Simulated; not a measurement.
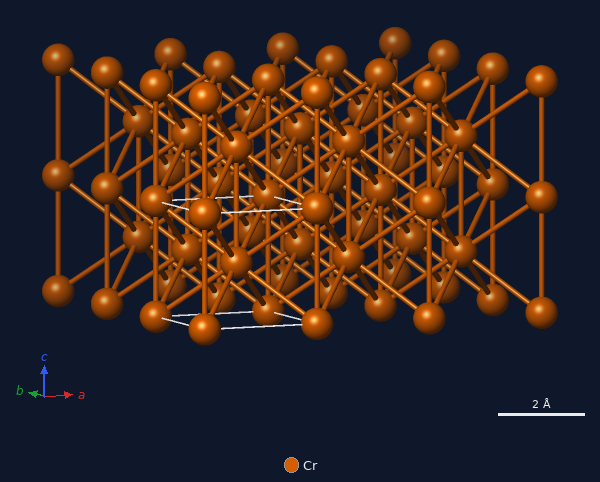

**Figure 1.** The structure as given in the input (ball-and-stick view of the cell of the calculation, set on other vectors, repeated 3 × 3 × 2, seen slightly off an axis). An atom can appear more than once, as a periodic image.

**Run report: Cr, geometry relaxation**

System: Cr (I4/mmm, 2 atoms in the cell).
Method: DFT PBE, scalar-relativistic, plane waves, PAW, no spin polarisation.

The structure derives from an entry of the Crystallography Open Database. It belongs to a series of runs on one base structure; here: uniaxial strain along a, b, c and atoms relaxed: -4.0 %.

Log:
```
Engine: dft, aarch64-unknown-linux-gnu
Pseudopotentials: kind: paw
Pseudopotential: Cr, paw, valence charge 14, recommended cutoff 420 eV (normal), Cr.paw
Functional definition: PBE
  parameter kappa = 0.804
  parameter beta = 0.06672455060314922
  exchange = pbe_x(kappa = kappa, mu = beta*pi^2/3)
  correlation = pbe_c(beta = beta)
Crystal: 2 atoms, lattice volume = 22.618 Å³
Basis set: ecut = 420 eV, 461 PW (Γ), exchange–correlation on 40×40×40 points (8 copies of the dense FFT grid, shifted against one another)
Bands: 18, of which v1, the nominal top of the filled ones, is band 14 counted from 1 (13 counted from 0)
Symmetry: 32 space group operations
Space group: I4/mmm (ITA 139), of the structure as read, at distance tolerance 2.8e-5 Å
k-points: 550 of 5832
Non-local potential: Cr, projectors of the file, l = 0: 3, l = 1: 2, l = 2: 3, l = 3: 1
PAW form: soft (Blöchl's): semilocal exchange-correlation on the pseudo side does not see the compensation charge
PAW one-centre angular grid: Cr, 590 points (default); XC on 64 Gauss nodes
Initial density: superposition of atomic densities (neutral atoms: chi_scale 0, normalization atom), corrected by the library's trained network
Initial wavefunctions: pseudopotential atomic-orbital guess
Functional: x = pbe(κ = 0.804, μ = 0.2195149727645171), c = pbe(β = 0.06672455060314922)
SCF iter   1: F=—  HF=-6755.420808 eV  |F-HF|=—  |Δ(HF+E_count)|=         —  Δρ=4.19e-3  dr2=9.82e-4  ethr=1.77e-3  ⟨swp⟩=3.1  Hψ=34167  notcnv=0
preconditioner: auto → none  [metal: Δε(μ)=0.007 eV  Ē_g=3.743 eV  σ=0.100 eV  W_gap=0.04  n_scr=6 (ndim 8)  ℏωp=27.0 eV  f_vac=0.000  D(μ)=1.39/eV (n_scr^D=18)  sad-step TF]
SCF iter   2: F=—  HF=-6755.421320 eV  |F-HF|=—  |Δ(HF+E_count)|=   5.13e-4  Δρ=2.14e-3  dr2=2.33e-4  ethr=3.51e-6  ⟨swp⟩=1.1  Hψ=14384  notcnv=0
SCF iter   3: F=—  HF=-6755.421597 eV  |F-HF|=—  |Δ(HF+E_count)|=   2.77e-4  Δρ=3.15e-4  dr2=6.88e-6  ethr=8.31e-7  ⟨swp⟩=2.3  Hψ=13213  notcnv=0
SCF iter   4: F=—  HF=-6755.421700 eV  |F-HF|=—  |Δ(HF+E_count)|=   1.03e-4  Δρ=1.59e-4  dr2=3.96e-6  ethr=2.46e-8  ⟨swp⟩=2.1  Hψ=17066  notcnv=0
iter 5 did not close the SCF: its close was put off for the readings that it lacked (scf_convergence_deferred on its scf_iter line)
SCF iter   5: F=-6755.421699 eV  HF=-6755.421698 eV  |F-HF|=2.91e-8  |Δ(HF+E_count)|=   1.27e-6  Δρ=1.36e-5  dr2=1.18e-8  ethr=1.41e-8  ⟨swp⟩=3.0  Hψ=18076  notcnv=0
SCF iter   6: F=-6755.421699 eV  HF=-6755.421699 eV  |F-HF|=2.57e-10  |Δ(HF+E_count)|=   3.12e-8  Δρ=1.59e-6  dr2=1.33e-10  ethr=4.22e-11  ⟨swp⟩=4.0  Hψ=47758  notcnv=0
SCF 1 converged in 6 iterations: F = -6755.421699 eV  dr2 = 1.33e-10
  greatest PAW one-centre occupation: 1.000 electrons in one spin orbital (limit 2), on the Cr atom at site 1 (counted from 0), in its partial waves of l = 0
relax step   1: F+E_penalty+E_count = -6755.42169852 eV  Δ(F+E_penalty+E_count) = +0.000e0 eV  max|allowed force component| = 4.497e-29 eV/Å  Δτ_max = 0.0000 Å  P = +6.157 GPa  Ω = 22.618 Å³  fix = [a, alpha, beta, gamma]  reactions: a +18.740 GPa  (6 SCF iters, dr2 threshold 1.00e-7 eV, accepted)
Crystal: 2 atoms, lattice volume = 22.610 Å³
Initial density: handed on by an earlier stage of this run
Initial wavefunctions: those handed on with the density
iter 1 solved again at ethr=2.03e-9 eV; its pass at ethr=3.10e-3 eV (dr2=5.68e-7 eV) is discarded
SCF iter   1: F=—  HF=-6755.421604 eV  |F-HF|=—  |Δ(HF+E_count)|=         —  Δρ=5.86e-5  dr2=6.17e-7  ethr=2.03e-9  ⟨swp⟩=2.0  Hψ=52486  notcnv=0
preconditioner: auto → none  [metal: Δε(μ)=0.004 eV  Ē_g=3.744 eV  σ=0.100 eV  W_gap=0.02  n_scr=6 (ndim 8)  ℏωp=27.1 eV  f_vac=0.000  D(μ)=1.40/eV (n_scr^D=18)]
SCF iter   2: F=—  HF=-6755.421707 eV  |F-HF|=—  |Δ(HF+E_count)|=   1.03e-4  Δρ=2.74e-5  dr2=6.25e-8  ethr=2.03e-9  ⟨swp⟩=2.8  Hψ=17906  notcnv=0
iter 3 did not close the SCF: its close was put off for the readings that it lacked (scf_convergence_deferred on its scf_iter line)
SCF iter   3: F=-6755.421707 eV  HF=-6755.421707 eV  |F-HF|=6.10e-9  |Δ(HF+E_count)|=   6.91e-9  Δρ=1.07e-5  dr2=8.03e-9  ethr=2.23e-10  ⟨swp⟩=3.0  Hψ=17789  notcnv=0
iter 4 did not close the SCF: its close was put off for the readings that it lacked (scf_convergence_deferred on its scf_iter line)
SCF iter   4: F=-6755.421707 eV  HF=-6755.421707 eV  |F-HF|=6.28e-11  |Δ(HF+E_count)|=   7.41e-9  Δρ=1.60e-6  dr2=2.54e-10  ethr=2.87e-11  ⟨swp⟩=2.0  Hψ=17304  notcnv=0
iter 5 did not close the SCF: its close was put off for the readings that it lacked (scf_convergence_deferred on its scf_iter line)
SCF iter   5: F=-6755.421707 eV  HF=-6755.421707 eV  |F-HF|=4.55e-12  |Δ(HF+E_count)|=  1.29e-10  Δρ=2.00e-7  dr2=4.60e-12  ethr=1.00e-12  ⟨swp⟩=2.0  Hψ=12905  notcnv=0
SCF iter   6: F=-6755.421707 eV  HF=-6755.421707 eV  |F-HF|=0.00e0  |Δ(HF+E_count)|=  3.64e-12  Δρ=1.52e-8  dr2=1.11e-14  ethr=1.00e-12  ⟨swp⟩=3.0  Hψ=37207  notcnv=0
SCF 2 converged in 6 iterations: F = -6755.421707 eV  dr2 = 1.11e-14
relax step   2: F+E_penalty+E_count = -6755.42170719 eV  Δ(F+E_penalty+E_count) = -8.666e-6 eV  max|allowed force component| = 5.276e-30 eV/Å  Δτ_max = 0.0000 Å  P = +6.253 GPa  Ω = 22.610 Å³  energy of the carried Pulay correction = +4.795e-6 eV  fix = [a, alpha, beta, gamma]  reactions: a +18.802 GPa  (6 SCF iters, accepted)
Crystal: 2 atoms, lattice volume = 22.609 Å³
iter 1 solved again at ethr=7.59e-11 eV; its pass at ethr=3.10e-3 eV (dr2=2.12e-8 eV) is discarded
SCF iter   1: F=—  HF=-6755.421605 eV  |F-HF|=—  |Δ(HF+E_count)|=         —  Δρ=1.13e-5  dr2=2.31e-8  ethr=7.59e-11  ⟨swp⟩=2.0  Hψ=52494  notcnv=0
preconditioner: auto → none  [metal: Δε(μ)=0.004 eV  Ē_g=3.745 eV  σ=0.100 eV  W_gap=0.02  n_scr=6 (ndim 8)  ℏωp=27.1 eV  f_vac=0.000  D(μ)=1.40/eV (n_scr^D=18)]
SCF iter   2: F=—  HF=-6755.421708 eV  |F-HF|=—  |Δ(HF+E_count)|=   1.03e-4  Δρ=5.35e-6  dr2=2.37e-9  ethr=7.59e-11  ⟨swp⟩=2.0  Hψ=17615  notcnv=0
iter 3 did not close the SCF: its close was put off for the readings that it lacked (scf_convergence_deferred on its scf_iter line)
SCF iter   3: F=-6755.421708 eV  HF=-6755.421708 eV  |F-HF|=2.47e-10  |Δ(HF+E_count)|=  2.53e-10  Δρ=2.14e-6  dr2=3.17e-10  ethr=8.47e-12  ⟨swp⟩=3.0  Hψ=17864  notcnv=0
iter 4 did not close the SCF: its close was put off for the readings that it lacked (scf_convergence_deferred on its scf_iter line)
SCF iter   4: F=-6755.421708 eV  HF=-6755.421708 eV  |F-HF|=1.82e-12  |Δ(HF+E_count)|=  2.98e-10  Δρ=3.04e-7  dr2=9.13e-12  ethr=1.13e-12  ⟨swp⟩=2.0  Hψ=17225  notcnv=0
iter 5 did not close the SCF: its close was put off for the readings that it lacked (scf_convergence_deferred on its scf_iter line)
SCF iter   5: F=-6755.421708 eV  HF=-6755.421708 eV  |F-HF|=1.82e-12  |Δ(HF+E_count)|=  5.46e-12  Δρ=5.72e-8  dr2=4.68e-13  ethr=1.00e-12  ⟨swp⟩=1.0  Hψ=9900  notcnv=0
iter 6 did not close the SCF: its close was put off for the readings that it lacked (scf_convergence_deferred on its scf_iter line)
SCF iter   6: F=-6755.421708 eV  HF=-6755.421708 eV  |F-HF|=1.82e-12  |Δ(HF+E_count)|=    0.00e0  Δρ=7.22e-9  dr2=2.73e-15  ethr=1.00e-12  ⟨swp⟩=1.0  Hψ=9900  notcnv=0
SCF iter   7: F=-6755.421708 eV  HF=-6755.421708 eV  |F-HF|=0.00e0  |Δ(HF+E_count)|=  1.82e-12  Δρ=2.32e-9  dr2=3.27e-16  ethr=1.00e-12  ⟨swp⟩=1.8  Hψ=24887  notcnv=0
SCF 3 converged in 7 iterations: F = -6755.421708 eV  dr2 = 3.27e-16
relax step   3: F+E_penalty+E_count = -6755.42170822 eV  Δ(F+E_penalty+E_count) = -1.032e-6 eV  max|allowed force component| = 1.149e-29 eV/Å  Δτ_max = 0.0000 Å  P = +6.272 GPa  Ω = 22.609 Å³  energy of the carried Pulay correction = +5.723e-6 eV  fix = [a, alpha, beta, gamma]  reactions: a +18.815 GPa  (7 SCF iters, accepted)
Initial wavefunctions: pseudopotential atomic-orbital guess (no wavefunctions were taken with the density)
iter 1 solved again at ethr=6.21e-11 eV; its pass at ethr=3.10e-3 eV (dr2=1.74e-8 eV) is discarded
SCF iter   1: F=—  HF=-6755.421599 eV  |F-HF|=—  |Δ(HF+E_count)|=         —  Δρ=1.35e-6  dr2=6.89e-11  ethr=6.21e-11  ⟨swp⟩=3.6  Hψ=68450  notcnv=0
SCF iter   2: F=—  HF=-6755.421702 eV  |F-HF|=—  |Δ(HF+E_count)|=   1.03e-4  Δρ=5.34e-7  dr2=1.56e-11  ethr=1.00e-12  ⟨swp⟩=2.0  Hψ=17713  notcnv=0
SCF iter   3: F=—  HF=-6755.421702 eV  |F-HF|=—  |Δ(HF+E_count)|=  8.19e-12  Δρ=3.36e-7  dr2=5.70e-12  ethr=1.00e-12  ⟨swp⟩=1.0  Hψ=9900  notcnv=0
iter 4 did not close the SCF: its close was put off for the readings that it lacked (scf_convergence_deferred on its scf_iter line)
SCF iter   4: F=-6755.421702 eV  HF=-6755.421702 eV  |F-HF|=0.00e0  |Δ(HF+E_count)|=  4.55e-12  Δρ=1.66e-8  dr2=1.96e-14  ethr=1.00e-12  ⟨swp⟩=1.0  Hψ=9900  notcnv=0
iter 5 did not close the SCF: its close was put off for the readings that it lacked (scf_convergence_deferred on its scf_iter line)
SCF iter   5: F=-6755.421702 eV  HF=-6755.421702 eV  |F-HF|=2.73e-12  |Δ(HF+E_count)|=  1.82e-12  Δρ=7.93e-9  dr2=5.50e-15  ethr=1.00e-12  ⟨swp⟩=1.0  Hψ=9900  notcnv=0
iter 6 did not close the SCF: its close was put off for the readings that it lacked (scf_convergence_deferred on its scf_iter line)
SCF iter   6: F=-6755.421702 eV  HF=-6755.421702 eV  |F-HF|=9.09e-13  |Δ(HF+E_count)|=  1.82e-12  Δρ=4.60e-9  dr2=1.51e-15  ethr=1.00e-12  ⟨swp⟩=1.0  Hψ=9900  notcnv=0
iter 7 did not close the SCF: its close was put off for the readings that it lacked (scf_convergence_deferred on its scf_iter line)
SCF iter   7: F=-6755.421702 eV  HF=-6755.421702 eV  |F-HF|=0.00e0  |Δ(HF+E_count)|=    0.00e0  Δρ=1.99e-9  dr2=1.95e-16  ethr=1.00e-12  ⟨swp⟩=1.0  Hψ=9900  notcnv=0
SCF iter   8: F=-6755.421702 eV  HF=-6755.421702 eV  |F-HF|=9.09e-13  |Δ(HF+E_count)|=  9.09e-13  Δρ=6.22e-10  dr2=2.08e-17  ethr=1.00e-12  ⟨swp⟩=1.0  Hψ=22009  notcnv=0
SCF 4 converged in 8 iterations: F = -6755.421702 eV  dr2 = 2.08e-17
relax step   4: F+E_penalty+E_count = -6755.42170185 eV  Δ(F+E_penalty+E_count) = +6.369e-6 eV  max|allowed force component| = 1.627e-30 eV/Å  Δτ_max = 0.0000 Å  P = +6.272 GPa  Ω = 22.609 Å³  fix = [a, alpha, beta, gamma]  reactions: a +18.815 GPa  stress off target by 1.37e-4 GPa on what of the cell is left free  SCF on the basis re-selected at this cell (its energy is not comparable with the rows above)  (8 SCF iters)
```

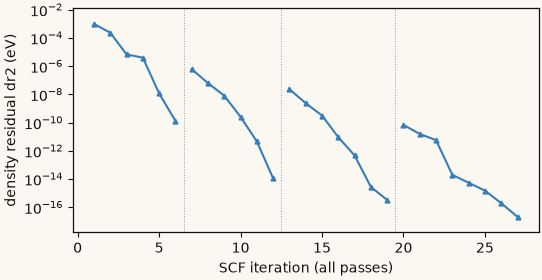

**Figure 2.** Convergence of the self-consistent field: density residual dr2 against the SCF iteration. The dotted lines part the SCF passes of the relaxation: geometry steps, rejected trials and re-solves on a re-selected basis. The passes take 6, 6, 7 and 8 iterations.

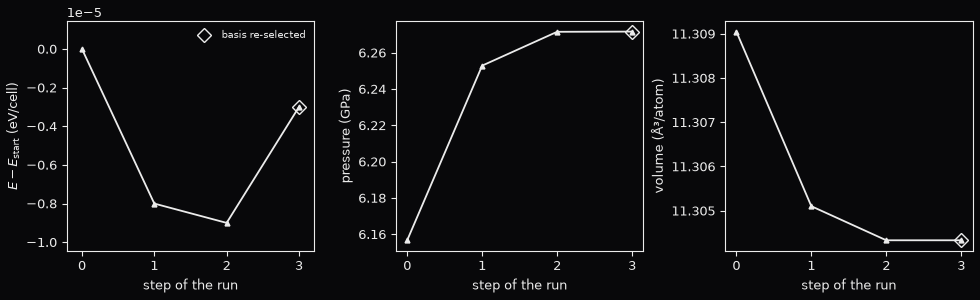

**Figure 3.** Progress of the relaxation, step by step (the first geometry is step 0 here and step 1 in the log). After 2 geometry steps the energy has fallen by next to nothing (0.0 meV per cell of the calculation). All forces vanish by symmetry, so only the cell relaxes. The pressure goes from 6.16 to 6.27 GPa. The atoms keep their places relative to the cell (all moves are under 0.005 Å). A last SCF at the same geometry on a re-selected plane-wave basis shifts the energy by +0.0 meV per cell of the calculation.

```
basis re-selected at this cell: Δ(F+E_penalty+E_count) = +6.369e-6 eV, ΔP = +0.000 GPa vs the last step (what re-selecting the basis moved, of the pressure what is left beyond the Pulay correction that the steps carried, after the strain that the cell walked since its last selection, with what the two solves' SCF thresholds leave and, on support functions, any second-order correction that the steps lacked; it is no measure of the basis error at this ecutwfc). This SCF's stress stands 1.37e-4 GPa from its target on what of the cell is left free (relax.cell.stress_tol is 1.50e-2 GPa) and its largest allowed force component is 1.63e-30 eV/Å (relax.f_tol is 8.00e-3 eV/Å): within both
SCF converged after 8 iterations
Free energy (F): -6755.421702 eV
Harris-Foulkes:  -6755.421702 eV  (|F-HF|=9.09e-13)
Internal energy: -6755.414724 eV  (E = F + TS)
E sigma→0 (E₀):  -6755.418213 eV
Entropy (-TS):   -0.006978 eV (-3.489 meV/atom)
Fermi energy:    19.959110 eV
--- Per-component energies (eV) ---
  E_band       = -275.595003
  E_kinetic    = 688.259728
  E_local      = -2312.029432  (includes V_loc(G=0)·N_el)
  E_nonlocal   = 157.132394
  E_hartree    = 1014.161656
  E_xc         = -281.019006
  E_vxc        = -358.629017  (∫ρ·V_xc dr)
  E_paw        = -2389.745200  (= ΣΔE_a)
  E_vpaw       = -478.652743  (= ΣTr[D̂ρ^β])
  E_aug_tail   = 0.000754  (compensation charges beyond the density's cutoff)
  E_ewald      = -3632.175618
  E_smearing   = -0.006978  (= −TS)
  E_closure    = 0.000000  (closes the sum)
  Σ components = -6755.421702   (vs F -6755.421702, Δ=0.00e0)
--- Forces (eV/Å), atoms counted from 1 ---
  atom   1  Cr     0.00000000    -0.00000000     0.00000000
  atom   2  Cr     0.00000000    -0.00000000    -0.00000000
  max |Σ_I F_I| component: 6.41e-30 eV/Å
--- Stress (GPa, compression-positive) ---
       18.814619      -0.000000      -0.000000
       -0.000000       0.000137      -0.000000
       -0.000000      -0.000000       0.000137
  P = ⅓ Tr σ = 6.2716 GPa (62.716 kbar)
--- Band table (eV; the first three rows and the last of 550) ---
  k-point 0: bands = ["-51.9632", "-51.5826", "-23.4164", "-23.4164", "-23.2925", "-22.7114", "-22.7114", "-22.6832", "11.9629", "15.3908", "15.5548", "18.7166", "19.1675", "19.1675", "20.8655", "21.3424", "22.4537", "22.4537"]
  k-point 1: bands = ["-51.9599", "-51.5851", "-23.4158", "-23.4108", "-23.2877", "-22.7217", "-22.7165", "-22.6876", "12.0301", "15.4300", "15.5888", "18.7172", "19.1672", "19.1900", "20.8314", "21.3409", "22.3765", "22.4258"]
  k-point 2: bands = ["-51.9502", "-51.5925", "-23.4135", "-23.3944", "-23.2733", "-22.7519", "-22.7318", "-22.7006", "12.2290", "15.5437", "15.6893", "18.7208", "19.1678", "19.2569", "20.7168", "21.3500", "22.1608", "22.1737"]
  k-point 549: bands = ["-51.7170", "-51.7170", "-23.2145", "-23.2145", "-23.1839", "-23.1839", "-23.1839", "-23.1839", "17.4614", "17.4614", "17.4614", "17.4614", "17.7054", "17.7054", "21.4284", "21.4284", "21.6724", "21.6724"]
--- Relaxed structure (3 steps of the walk, 3 accepted, 1 SCFs on fresh bases) ---
  F+E_penalty+E_count = -6755.42170185 eV   max|allowed force component| = 1.627e-30 eV/Å   (the final SCF, on the basis selected at the relaxed cell)
  cell:  # Å, volume = 22.6087 Å³
    - [2.7339168156, -1.13089864691547e-130, -1.856506977781773e-129]
    - [-1.1897996181038132e-130, 2.8757083209814605, 6.033000800162468e-100]
    - [-1.9532000495327518e-129, 6.033000800162468e-100, 2.8757083209814605]
  atoms:
    - { symbol: Cr, position: [0.0, 0.0, 0.0] }
    - { symbol: Cr, position: [0.5, 0.5, 0.5] }
```

Trajectory as extended XYZ (Å, eV, eV/Å), 4 frames, from step=1 to step=4:
```
2
Lattice="2.7339 0.0000 0.0000 0.0000 2.8763 0.0000 0.0000 0.0000 2.8763" Properties=species:S:1:pos:R:3:forces:R:3 step=1 energy=-6755.42170 pressure_GPa=6.16
Cr    0.0000    0.0000    0.0000    0.0000   0.0000   0.0000
Cr    1.3670    1.4382    1.4382    0.0000   0.0000   0.0000
2
Lattice="2.7339 0.0000 0.0000 0.0000 2.8758 0.0000 0.0000 0.0000 2.8758" Properties=species:S:1:pos:R:3:forces:R:3 step=2 energy=-6755.42171 pressure_GPa=6.25
Cr    0.0000    0.0000    0.0000    0.0000   0.0000   0.0000
Cr    1.3670    1.4379    1.4379    0.0000   0.0000   0.0000
2
Lattice="2.7339 0.0000 0.0000 0.0000 2.8757 0.0000 0.0000 0.0000 2.8757" Properties=species:S:1:pos:R:3:forces:R:3 step=3 energy=-6755.42171 pressure_GPa=6.27
Cr    0.0000    0.0000    0.0000    0.0000   0.0000   0.0000
Cr    1.3670    1.4379    1.4379    0.0000   0.0000   0.0000
2
Lattice="2.7339 0.0000 0.0000 0.0000 2.8757 0.0000 0.0000 0.0000 2.8757" Properties=species:S:1:pos:R:3:forces:R:3 step=4 energy=-6755.42170 pressure_GPa=6.27
Cr    0.0000    0.0000    0.0000    0.0000   0.0000   0.0000
Cr    1.3670    1.4379    1.4379    0.0000   0.0000   0.0000
```

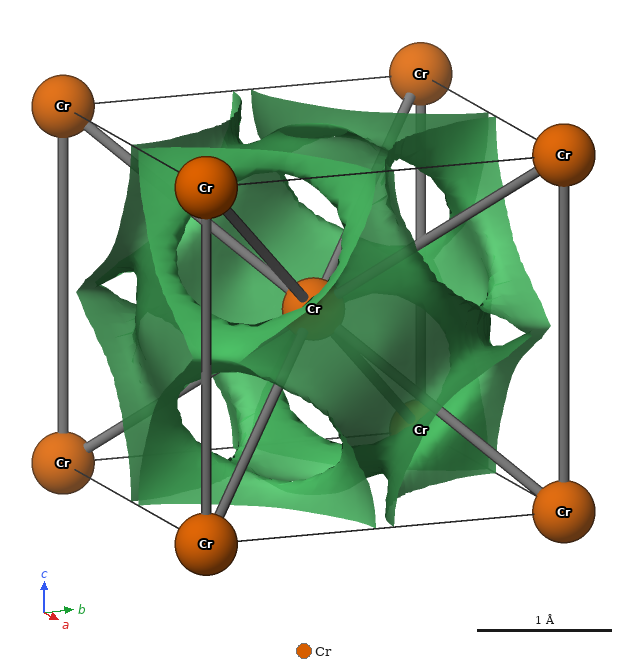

**Figure 4.** Isosurface of the ELF at 0.4 (green), seen slightly off an axis. Core shells and regions of very low density are left out. Sticks mark near contacts. The outline is the cell set on symmetry axes. Along the contacts the grid gives the following. Cr–Cr (2.45 Å): the ELF is about 0.25 at the midpoint (no shared electron pair). The fields are those of the smooth PAW valence density.

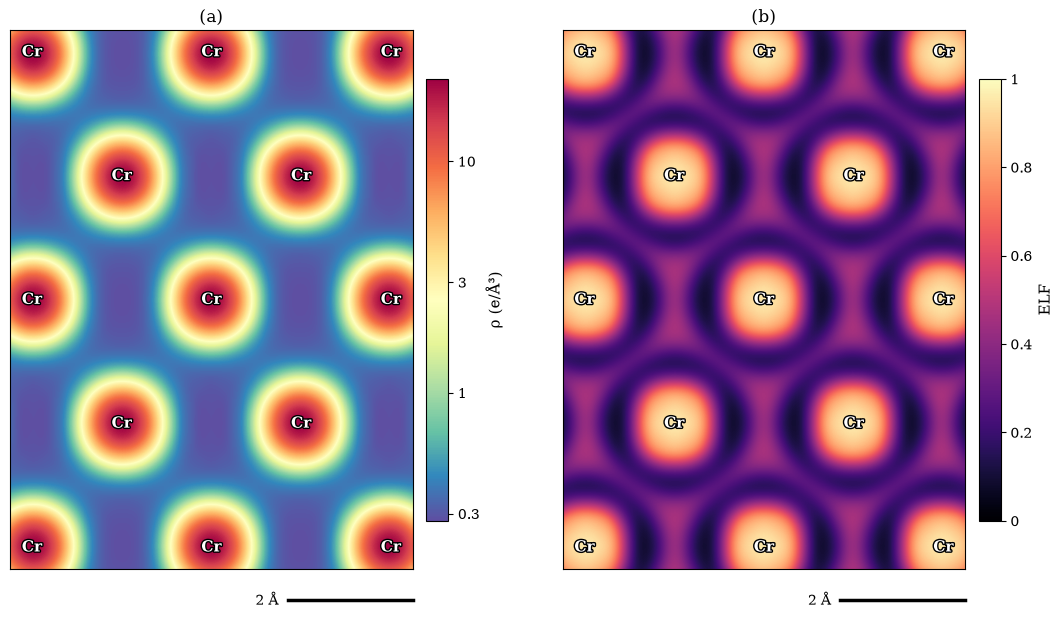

**Figure 5.** (a) valence electron density; (b) ELF on the (011̄) plane of the conventional cell. Cr–Cr (2.45 Å): the density is about 0.39 e/Å³ at the midpoint; the ELF is about 0.25 at the midpoint (no localised pair between them). Away from the nuclei the density in this plane falls to 0.28 e/Å³ at its lowest. The strong features right at Cr lie inside the PAW spheres (semicore, d or f shells) and say nothing about bonding.

The run was set up as follows.

The input:
```yaml
crystal:
  lattice:
    - [2.7339168156, 0.0, 0.0]
    - [0.0, 2.8763083164, 0.0]
    - [0.0, 0.0, 2.8763083164]
  atoms:
    - { symbol: Cr, position: [0.0, 0.0, 0.0] }
    - { symbol: Cr, position: [0.5, 0.5, 0.5] }
basis:
  ecutwfc: 420
kpoints:
  mp_grid: { grid: [18, 18, 18] }
hamiltonian:
  xc: pbe
scf:
  occupations: { method: gaussian, width: 0.1 }
output:
  forces: true
  stress: true
  eigenvalues: true
  write_density: true
  write_potential: true
  elf: true
  volumetric_format: npy
relax:
  adjacent_minimum: "off"
  f_tol: 0.008
  max_steps: 40
  cell: { stress_tol: 0.015, fix: [a, angles] }
```

Command:
```bash
dft run input.yaml --threads 1 --pin off --max-ram 2560MiB --backend cpu --events-out ev --progress --plain --runs-dir out
```

Summary:

| quantity | value |
| --- | --- |
| outcome | converged |
| space group (tolerance 0.01 Å) | I4/mmm (139) |
| electrons treated | 28 |
| free energy | −6755.4217 eV |
| Fermi energy | 19.959 eV |
| gap on the k-point mesh | none (metallic) |
| pressure | 6.27 GPa |
| final volume | 22.61 Å³ |
| largest force (length of the vector) at the end | under 0.001 eV/Å |
| final cell | a = 2.734 Å, b = 2.876 Å, c = 2.876 Å, α = 90.00°, β = 90.00°, γ = 90.00° |
| hardware | 1 thread of Arm Neoverse V2, 24 GiB of memory available, shared host |
| wall time | 44 s |
| peak memory | 0.49 GiB |

The run has no spin polarisation, so a magnetic state may lie lower.
